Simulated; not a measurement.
Consider CuPt₈Se₁₈ (cell with a defect).

```
Cu Pt Se
1.0
    -5.62734   -3.24895    6.50133
     5.62734   -3.24895    6.50133
     0.00000    6.49789    6.50133
Cu Pt Se
1 8 18
Cartesian
  -3.7496 -0.0021 6.4979
  -0.0021 -0.0089 12.9577
  -0.0016 -0.0089 6.5388
  -1.8699 -3.2440 12.9583
  -1.8767 3.2417 6.4980
  -1.8694 -3.2442 6.5396
  1.8831 3.2439 12.9950
  1.8727 3.2500 6.5025
  -5.6222 -3.2456 6.4980
  -0.0917 -2.1143 11.5743
  -1.8929 1.1054 11.6881
  -1.9015 1.0327 5.2671
  1.8476 1.0856 5.1864
  1.8861 1.0847 11.6711
  -3.7214 -2.1198 5.2672
  -0.0055 -2.1637 5.2186
  0.0019 4.3302 5.1998
  3.7546 -2.1766 5.1699
  -1.7797 -1.1388 7.9229
  1.8499 -1.1335 14.2299
  1.9081 -1.0894 7.8095
  0.0299 -4.2856 14.2302
  0.0012 2.1725 7.8262
  0.0214 2.1394 14.3106
  3.7541 2.1637 14.2978
  -1.8660 -1.0894 14.2786
  -3.7575 2.1603 14.3276
```

Spin-polarised.

Level of theory: DFT PBE, scalar-relativistic, plane waves, PAW.

Question: What will maps of the valence pseudo-density and electron localisation function show?

Answer: Pt–Se (2.53 Å): ρ is about 0.56 e/Å³ halfway; the ELF is about 0.50 at the midpoint.
Cu–Se (2.68 Å): the density is about 0.32 e/Å³ at the midpoint, with its minimum of 0.28 e/Å³ about 1.2 Å from Cu; the ELF is about 0.50 at the midpoint.

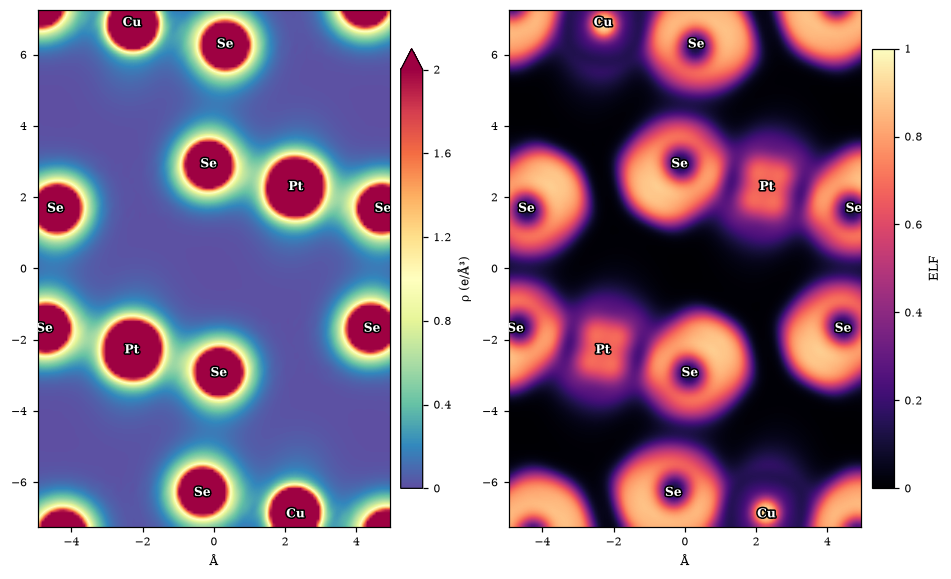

Computed valence pseudo-density and electron localisation function on the (101̄) plane of the calculation cell, in this order. 

Core electrons are frozen (PAW), and the valence fields are smoothed inside the atomic spheres.

Run time: the PBE relaxation behind this (27 atoms in its input) needed 16 min on 4 threads of virtual AMD Turin (Zen 5), with a peak memory of 4 GiB. Launch command: `dft run input.yaml --threads 4 --pin off --max-ram 10240MiB --backend cpu --events-out ev --progress --plain --runs-dir out`. The host was shared, and the program was a development build.
